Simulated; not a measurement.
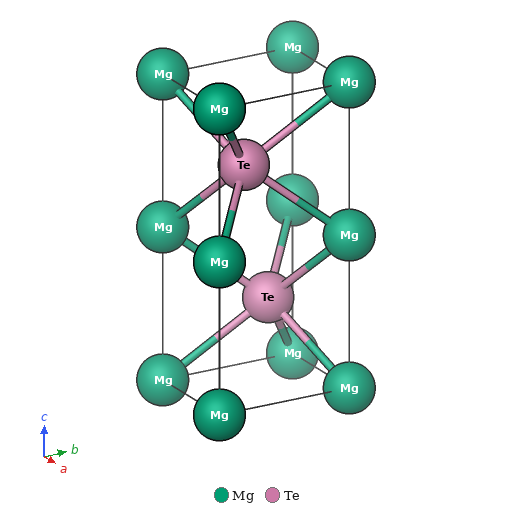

System: MgTe, space group P6_3/mmc (No. 194). The picture shows the cell.

Starting cell:
```yaml
crystal:
  lattice:
    - [4.21028, 0.00000, 0.00000]
    - [-2.10514, 3.64621, 0.00000]
    - [0.00000, 0.00000, 6.86091]
  atoms:
    - { symbol: Mg, position: [0.00000, 0.00000, 0.50000] }
    - { symbol: Mg, position: [0.00000, 0.00000, 0.00000] }
    - { symbol: Te, position: [0.33333, 0.66667, 0.25000] }
    - { symbol: Te, position: [0.66667, 0.33333, 0.75000] }
```

Method: Born effective charges by linear response at the zone centre, in units of the proton charge, Cartesian axes of the given cell; DFT, PBE, plane waves, PAW. Level: PBE, no spin polarisation.

periodic directions 3; potentials PAW; wave cutoff 420 eV; k mesh 6×6×4.

What does the calculation give for the mean Born effective charge of each atom? The cases: Mg 1; Mg 2; Te 1; Te 2.

All are equal in size, 2.62 e, and the charges add up to 0.00 e. The diagonal components of each atom differ by at most 0.06 e. The Born charge xx, in e, is 2.604 for Mg 1, 2.604 for Mg 2, −2.604 for Te 1 and −2.604 for Te 2. The Born charge zz, in e, is 2.661 for Mg 1, 2.661 for Mg 2, −2.661 for Te 1 and −2.661 for Te 2.

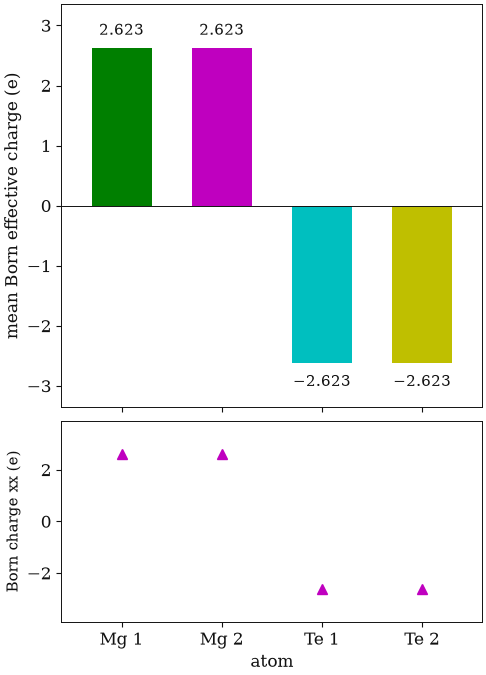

Cost: the run behind this (4 atoms in its input) took 85 s of wall time on 2 threads of Arm Neoverse V2, with a peak memory of 1 GiB. Launch command: `dft run input.yaml --threads 2 --pin off --max-ram 2211MiB --backend cpu --events-out ev --progress --plain --runs-dir out`. The host was shared, so the time is rough. The program was a development build.
